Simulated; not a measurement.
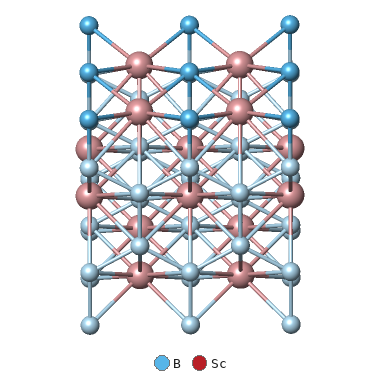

The system is O on a ScB₂(100) slab cut from the P6/mmm phase (9 atoms of substrate and one adsorbate in a 1 × 1 cell); the picture shows it without the atoms that are moved over the map. One O atom a 1 × 1 cell is placed over a mesh of places on the rigid (1 0 0) surface, and only its height is relaxed. Places are given modulo a cell vector. The map is drawn in real space over the plane of the surface. The grid has 4 × 4 points. Energies: eV, counted from the lowest grid point. With one adsorbate in each 1 × 1 cell, its nearest image is 3.1 Å away, so neighbouring adsorbates interact. The calculation used DFT PBEsol, scalar-relativistic, plane waves, PAW.

Range: place along a₁ from 0.00 to 0.75; place along a₂ from 0.00 to 0.75.

> What will the energy surface look like?

The lowest grid point is at (0/4, 1/4) of the cell vectors [nearest 1 B at 1.29 Å]. The same energy is found at (0/4, 3/4) of the cell vectors [nearest 1 B at 1.29 Å]. The highest grid point, a fourfold hollow over a second-layer Sc atom, (2/4, 2/4) of the cell vectors, lies 4.39 eV above the lowest. At the lowest point the adsorbate has 1 B at 1.29 Å as nearest neighbours, at the highest 1 Sc at 1.79 Å. Its relaxed height above the top atom is 0.96 Å at the lowest and 1.23 Å at the highest point.

```tsv
place along a₂ ↓, place along a₁ →	0/4	1/4	2/4	3/4
3/4	0.00	0.83	2.55	0.83
2/4	1.16	3.16	4.39	3.16
1/4	0.00	0.83	2.55	0.83
0/4	0.53	0.24	0.03	0.24
```

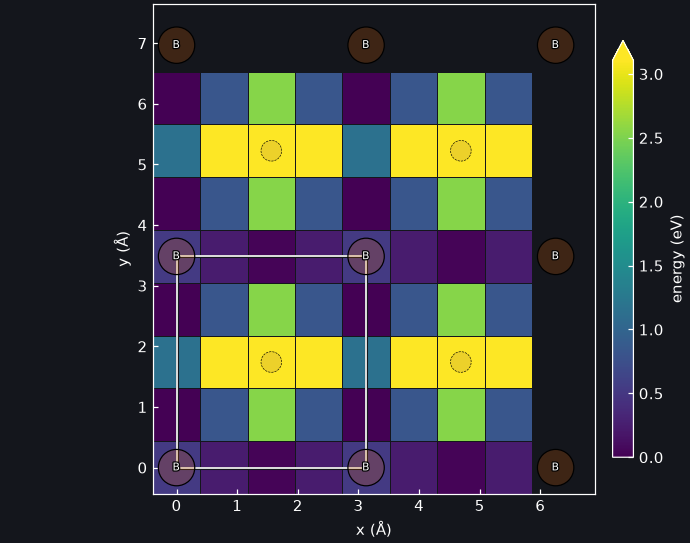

Drawn: one coloured cell a grid point, labelled circles for the atoms of the top layer and small ones for the second layer, the outline of one cell of the 2 × 2 shown, one colour for all values above the top of the scale.
